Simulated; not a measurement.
Start from this file.

```
Li S
1.0
     5.70366    0.00000    0.00000
     0.00000    5.70366    0.00000
     0.00000    0.00000    5.70366
Li S
8 4
Direct
  0.25000 0.75000 0.75000
  0.25000 0.25000 0.75000
  0.25000 0.25000 0.25000
  0.25000 0.75000 0.25000
  0.75000 0.75000 0.25000
  0.75000 0.25000 0.25000
  0.75000 0.25000 0.75000
  0.75000 0.75000 0.75000
  0.00000 0.00000 0.00000
  0.00000 0.50000 0.50000
  0.50000 0.00000 0.50000
  0.50000 0.50000 0.00000
```

Q: Work out the structure from the coordinates.

A: The material is Li₂S. Space group Fm-3m (No. 225), lattice face-centred cubic. Type of structure: antifluorite. Atoms per cell: 12 (8 Li, 4 S). The polyhedra are LiS4 tetrahedra; they share corners and edges. The Li atoms are each bonded to four S in a tetrahedral arrangement at 2.47 Å. Each S has eight Li in a cubic arrangement at 2.47 Å. The bonds build a three-dimensional framework.

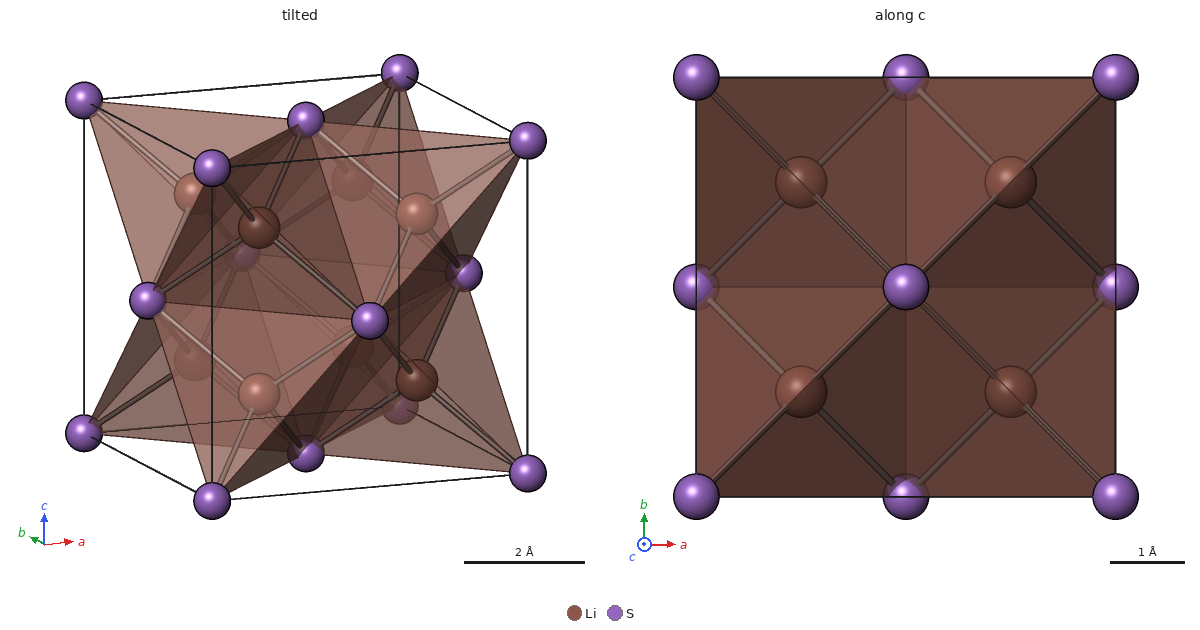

An orthographic polyhedral view of the structure, slightly off an axis and along the c axis. Thin lines show the conventional unit cell, with boundary atoms drawn in all their periodic places. Colours: lithium brown, sulfur purple.

Starting structure: a structure as deposited in the Crystallography Open Database, with elements exchanged, so it need not be a known form of the compound. Earlier steps of the study may have refined or changed the cell and positions. It was run through an electronic-structure code as a DFT input.

The run behind this (3 atoms in its input, 2 SCF iterations) needed 3.5 s on one thread (processor not recorded). The program was a development build.
